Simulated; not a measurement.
## Two runs on PbS

System: PbS (Cm, 2 atoms in the cell).
Method of the first run: DFT, PBE, plane waves, PAW, no spin polarisation.

The structure derives from a Materials Project entry. The geometry comes from this level: r2scan-rvv10 (a point of a series of strains). Text and figures count atoms from 1; the logs count them from 0 in places.

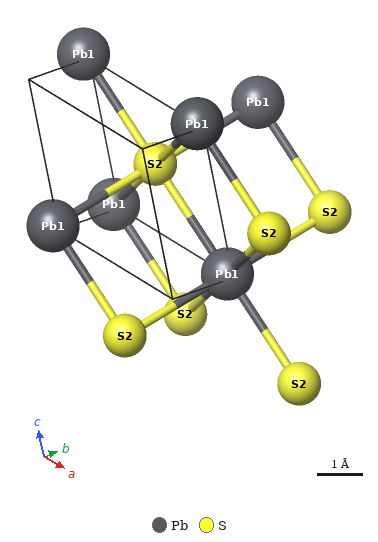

Figure 1. The input geometry (ball-and-stick view of the reduced cell, seen slightly off an axis; bonded neighbours outside the cell are drawn too; atoms are numbered from 1 in the order of the input). An atom can appear more than once, as a periodic image.

## The input, the first run
```yaml
crystal:
  lattice:
    - [2.1005109573, 1.2207345883, 3.4301898177]
    - [-2.1005109573, 1.2207345883, 3.4301898177]
    - [0.0, -2.4414691768, 3.4301898176]
  atoms:
    - { symbol: Pb, position: [0.9781436759, 0.9781436759, 0.9781436759] }
    - { symbol: S, position: [0.4774576541, 0.4774576541, 0.4774576541] }
kpoints:
  mp_grid: { grid: [8, 8, 8] }
  band_path:
    path:
      - [0.0, 0.0, 0.0]
      - [-0.5, -0.5, -0.5]
      - [-0.5, -0.2499966092, -0.7500033908]
      - [-0.2499966092, 0.2499966092, -0.5]
      - [0.0, 0.0, -0.5]
      - [0.0, 0.3749983046, -0.3749983046]
      - [-0.3749983046, 0.0, -0.6250016954]
      - [-0.5, 0.0, -0.5]
    npoints: 1
hamiltonian:
  xc: pbe
scf:
  occupations: { method: fermi_dirac, width: 0.02 }
  n_extra_bands: 4
output:
  forces: true
  stress: true
  eigenvalues: true
```

Command:
```bash
dft run input.yaml --threads 4 --pin off --max-ram 4608MiB --backend cpu --events-out ev --progress --plain --runs-dir out
```

Hardware: 4 threads of Arm Neoverse V1, 24 GiB of memory available, shared host.

## Output, shortened to warnings, some set-up lines, iterations and results (the first run)
```
Basis set: ecut = 420 eV, 991 PW (Γ), exchange–correlation on 60×60×60 points (8 copies of the dense FFT grid, shifted against one another)
Symmetry: 2 space group operations
k-points: 150 of 512 (time reversal used)
Initial density: superposition of atomic densities (neutral atoms: chi_scale 0, normalization atom), corrected by the library's trained network
[...]
SCF iter   1: F=—  HF=-12809.565612 eV  |F-HF|=—  |Δ(HF+E_count)|=         —  Δρ=9.51e-4  dr2=7.45e-4  ethr=1.77e-3  ⟨swp⟩=6.7  Hψ=13028  notcnv=0
SCF iter   2: F=—  HF=-12809.564421 eV  |F-HF|=—  |Δ(HF+E_count)|=   1.19e-3  Δρ=4.96e-4  dr2=1.47e-4  ethr=3.73e-6  ⟨swp⟩=2.1  Hψ=5050  notcnv=0
SCF iter   3: F=—  HF=-12809.564420 eV  |F-HF|=—  |Δ(HF+E_count)|=   1.10e-6  Δρ=1.71e-4  dr2=1.70e-5  ethr=7.34e-7  ⟨swp⟩=2.0  Hψ=3311  notcnv=0
SCF iter   4: F=—  HF=-12809.564430 eV  |F-HF|=—  |Δ(HF+E_count)|=   9.27e-6  Δρ=4.72e-5  dr2=1.09e-6  ethr=8.48e-8  ⟨swp⟩=2.0  Hψ=2690  notcnv=0
SCF iter   5: F=-12809.564430 eV  HF=-12809.564430 eV  |F-HF|=3.91e-9  |Δ(HF+E_count)|=   2.89e-8  Δρ=5.42e-6  dr2=1.30e-8  ethr=5.44e-9  ⟨swp⟩=2.0  Hψ=3585  notcnv=0
SCF iter   6: F=-12809.564430 eV  HF=-12809.564430 eV  |F-HF|=6.95e-10  |Δ(HF+E_count)|=   2.79e-9  Δρ=1.56e-6  dr2=1.58e-9  ethr=6.52e-11  ⟨swp⟩=2.1  Hψ=7144  notcnv=0
SCF 1 converged in 6 iterations: F = -12809.564430 eV  dr2 = 1.58e-9
NSCF: frozen V_eff on 8 k-points
SCF converged after 6 iterations
Free energy (F): -12809.564430 eV
Harris-Foulkes:  -12809.564430 eV  (|F-HF|=6.95e-10)
Internal energy: -12809.564429 eV  (E = F + TS)
E sigma→0 (E₀):  -12809.564429 eV
Entropy (-TS):   -0.000000 eV (-0.000 meV/atom)
Fermi energy:    8.462307 eV
--- Per-component energies (eV) ---
  E_band       = -58.066690
  E_kinetic    = 393.388387
  E_local      = -1229.896526  (includes V_loc(G=0)·N_el)
  E_nonlocal   = 378.515303
  E_hartree    = 477.820159
  E_xc         = -318.472905
  E_vxc        = -220.405947  (∫ρ·V_xc dr)
  E_paw        = -11003.343600  (= ΣΔE_a)
  E_vpaw       = -335.307858  (= ΣTr[D̂ρ^β])
  E_aug_tail   = 0.000050  (compensation charges beyond the density's cutoff)
  E_ewald      = -1507.575297
  E_smearing   = -0.000000  (= −TS)
  E_closure    = 0.000000  (closes the sum)
  Σ components = -12809.564430   (vs F -12809.564430, Δ=0.00e0)
--- Forces (eV/Å), atoms counted from 1 ---
  atom   1  Pb     0.00000000     0.00020889    -0.00280394
  atom   2  S      0.00000000    -0.00020807     0.00279553
  max |Σ_I F_I| component: 8.40e-6 eV/Å
--- Stress (GPa, compression-positive) ---
        1.712190       0.000000       0.000000
        0.000000       1.268099      -0.128685
        0.000000      -0.128685       1.619308
  P = ⅓ Tr σ = 1.5332 GPa (15.332 kbar)
```

The input of the second run differs as follows (lines with − go, lines with + come):
```diff
-  xc: pbe
+  xc: r2scan
-  occupations: { method: fermi_dirac, width: 0.02 }
+  occupations: { method: fixed }
```

What does this change do to the results?

The total energies belong to different methods, so their difference says nothing on which is more stable or more accurate. The gap on the mesh goes from 0.36 to 0.61 eV. The pressure goes from 1.53 to 0.60 GPa. The functional changes from PBE to r2SCAN. The number of SCF iterations is the same. The default cutoff goes from 420 to 500 eV with the change. The plane waves at Γ go from 991 to 1363. On the same kind of shared host the second run took about 2.5 times as long.

## Output, shortened to warnings, some set-up lines, iterations and results (the second run)
```
Basis set: ecut = 500 eV, 1363 PW (Γ), exchange–correlation on 128×128×128 points (64 copies of the dense FFT grid, shifted against one another)
Symmetry: 2 space group operations
k-points: 150 of 512 (time reversal used)
Initial density: superposition of atomic densities (neutral atoms: chi_scale 0, normalization atom), corrected by the library's trained network
[...]
SCF iter   1: F=—  HF=-12827.995710 eV  |F-HF|=—  |Δ(HF+E_count)|=         —  Δρ=6.16e-3  dr2=1.38e-2  dr2_τ=2.99e-3  ethr=1.77e-3  ⟨swp⟩=4.9  Hψ=10456  notcnv=0  defer=263
SCF iter   2: F=—  HF=-12828.001083 eV  |F-HF|=—  |Δ(HF+E_count)|=   5.37e-3  Δρ=2.09e-3  dr2=1.87e-3  dr2_τ=9.99e-5  ethr=6.90e-5  ⟨swp⟩=2.0  Hψ=5114  notcnv=0  defer=289
SCF iter   3: F=—  HF=-12828.001192 eV  |F-HF|=—  |Δ(HF+E_count)|=   1.09e-4  Δρ=7.70e-4  dr2=2.45e-4  dr2_τ=1.43e-5  ethr=9.33e-6  ⟨swp⟩=2.6  Hψ=3071  notcnv=0  defer=299
SCF iter   4: F=—  HF=-12828.001175 eV  |F-HF|=—  |Δ(HF+E_count)|=   1.68e-5  Δρ=2.64e-4  dr2=5.62e-5  dr2_τ=5.24e-6  ethr=1.23e-6  ⟨swp⟩=2.3  Hψ=3326  notcnv=0  defer=295
SCF iter   5: F=—  HF=-12828.001169 eV  |F-HF|=—  |Δ(HF+E_count)|=   5.44e-6  Δρ=5.93e-5  dr2=7.10e-7  dr2_τ=3.34e-8  ethr=2.81e-7  ⟨swp⟩=2.1  Hψ=2619  notcnv=0  defer=188
SCF iter   6: F=-12828.001170 eV  HF=-12828.001170 eV  |F-HF|=4.05e-8  |Δ(HF+E_count)|=   5.38e-7  Δρ=9.19e-6  dr2=7.44e-8  dr2_τ=2.86e-9  ethr=5.00e-10  ⟨swp⟩=8.1  Hψ=13555  …
SCF 1 converged in 6 iterations: F = -12828.001170 eV  dr2 = 7.44e-8
NSCF: frozen V_eff on 8 k-points
SCF converged after 6 iterations
Free energy (F): -12828.001170 eV
Harris-Foulkes:  -12828.001170 eV  (|F-HF|=4.05e-8)
Internal energy: -12828.001170 eV  (E = F + TS)
E sigma→0 (E₀):  -12828.001170 eV
Fermi energy:    8.171533 eV
--- Per-component energies (eV) ---
  E_band       = -69.543451
  E_kinetic    = 392.698279
  E_local      = -1231.482549  (includes V_loc(G=0)·N_el)
  E_nonlocal   = 379.100174
  E_hartree    = 479.378287
  E_xc         = -300.744143
  E_vxc        = -240.164311  (∫ρ·V_xc dr)
  E_paw        = -11040.231677  (= ΣΔE_a)
  E_vpaw       = -343.345133  (= ΣTr[D̂ρ^β])
  E_aug_tail   = 0.000019  (compensation charges beyond the density's cutoff)
  E_vtau       = 14.896099  (kinetic-family band-sum trace: ∫τ·v_τ [+ j·A + Jᵃ·Aᵃ] dr)
  E_ewald      = -1507.575297
  E_core_change = 0.855736  (= ΣΔE_core)
  E_smearing   = -0.000000  (= −TS)
  E_closure    = -0.000000  (closes the sum)
  Σ components = -12828.001170   (vs F -12828.001170, Δ=0.00e0)
--- Forces (eV/Å), atoms counted from 1 ---
  atom   1  Pb     0.00000000     0.00016154    -0.00185964
  atom   2  S      0.00000000    -0.00016120     0.00186625
  max |Σ_I F_I| component: 6.61e-6 eV/Å
--- Stress (GPa, compression-positive) ---
        0.784588       0.000000       0.000000
        0.000000       0.327014      -0.131259
        0.000000      -0.131259       0.689880
  P = ⅓ Tr σ = 0.6005 GPa (6.005 kbar)
```

## The two runs side by side

| quantity | the first run | the second run |
| --- | --- | --- |
| outcome | converged | converged |
| free energy per atom (eV) | −6404.7822 | −6414.0006 |
| gap on the mesh (eV) | 0.36 | 0.61 |
| pressure (GPa) | 1.53 | 0.60 |
| largest force (eV/Å) | 0.003 | 0.002 |
| SCF iterations | 6 | 6 |
| irreducible k-points | 150 | 150 |
| plane waves at Γ | 991 | 1363 |
| wall time (shared host) | 3.6 s | 8.9 s |

For both runs: Spin–orbit coupling is left out, which matters for Pb.
